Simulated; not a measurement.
# Ta2O5: what the fields show

```cif
data_structure
_symmetry_space_group_name_H-M 'P 1'
_symmetry_Int_Tables_number 1
_cell_length_a 3.8380
_cell_length_b 13.0338
_cell_length_c 3.8579
_cell_angle_alpha 90.000
_cell_angle_beta 90.000
_cell_angle_gamma 90.000
_cell_volume 192.98
loop_
_atom_site_label
_atom_site_type_symbol
_atom_site_fract_x
_atom_site_fract_y
_atom_site_fract_z
_atom_site_occupancy
Ta1 Ta 0.00000 0.14572 0.00000 1
Ta2 Ta 0.50000 0.64572 0.00000 1
Ta3 Ta 0.50000 0.35428 0.00000 1
Ta4 Ta 0.00000 0.85428 0.00000 1
O1 O 0.00002 0.14948 0.50000 1
O2 O 0.50002 0.64948 0.50000 1
O3 O 0.49999 0.35052 0.50000 1
O4 O 0.99999 0.85052 0.50000 1
O5 O 0.50000 0.18510 0.00000 1
O6 O 0.00000 0.68510 0.00000 1
O7 O 0.00000 0.31490 0.00000 1
O8 O 0.50000 0.81490 0.00000 1
O9 O 0.00000 0.00000 0.00000 1
O10 O 0.50000 0.50000 0.00000 1
```

Space group Cmmm (the run itself found P2/m); a cell that goes back to a database of computed crystals (as listed there, or changed since), not necessarily the ambient phase; started from the database structure prototype, which need not be the ambient phase; computed pressure about 5 GPa in this cell.

Method: DFT, PBE, plane waves, PAW.

The density is the valence pseudo-density of a PAW calculation; it isn't the true density close to the nuclei.

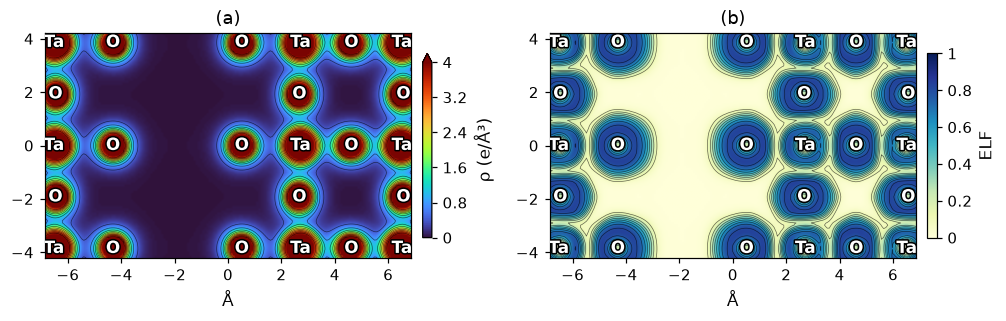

Figure 1. (a) valence pseudo-density; (b) ELF on the (100) plane of the conventional cell.

### What do the fields say about this system?

- The section cuts through Ta and O sites.
- Ta–O (1.90 Å): the density is about 1.1 e/Å³ at the midpoint; the ELF peaks at about 0.80 in the valence shell of O, 0.5 Å from its nucleus, and drops to about 0.25 between the two atoms (no localised pair shows between them).
- The density dies away to nearly zero in the voids.
- The features right at Ta lie inside the PAW spheres, where the map follows smoothed inner orbitals and isn't to be read closely.

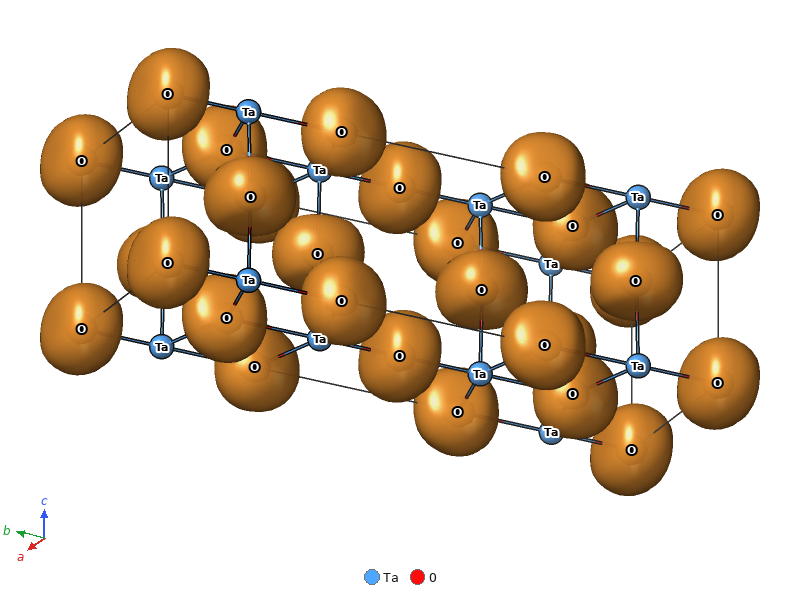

Figure 2. Isosurface of the ELF at 0.65 (orange), seen at an oblique angle. Core shells and regions of very low density are left out. Sticks mark near contacts.

### Describe the localisation domains.

The surface consists of ten regions wrapped around O (the valence shell of each), counted in one cell of 14 atoms. Regions shared between cells count once. Profiles from the grid: Ta–O (1.99 Å): the ELF peaks at about 0.85 in the valence shell of O, 0.6 Å from its nucleus, and drops to about 0.20 between the two atoms: no shared electron pair shows on this line.

### Does the calculation give a band gap?

It is gapped, with a Kohn–Sham gap of 2.3 eV at the computed k-points (the band edges may lie off the mesh, which would make the gap smaller).

Time and hardware: the PBE single point behind this (7 atoms in its input) took 9.8 s of wall time on 2 threads of AMD EPYC 7R13 (Zen 3), with a peak memory of 0.67 GiB. Command: `dft run input.yaml --threads 2 --pin off --max-ram 18432MiB --backend cpu --events-out ev --progress --plain --runs-dir out`. The host was shared, so the time is rough. The program was a development build.
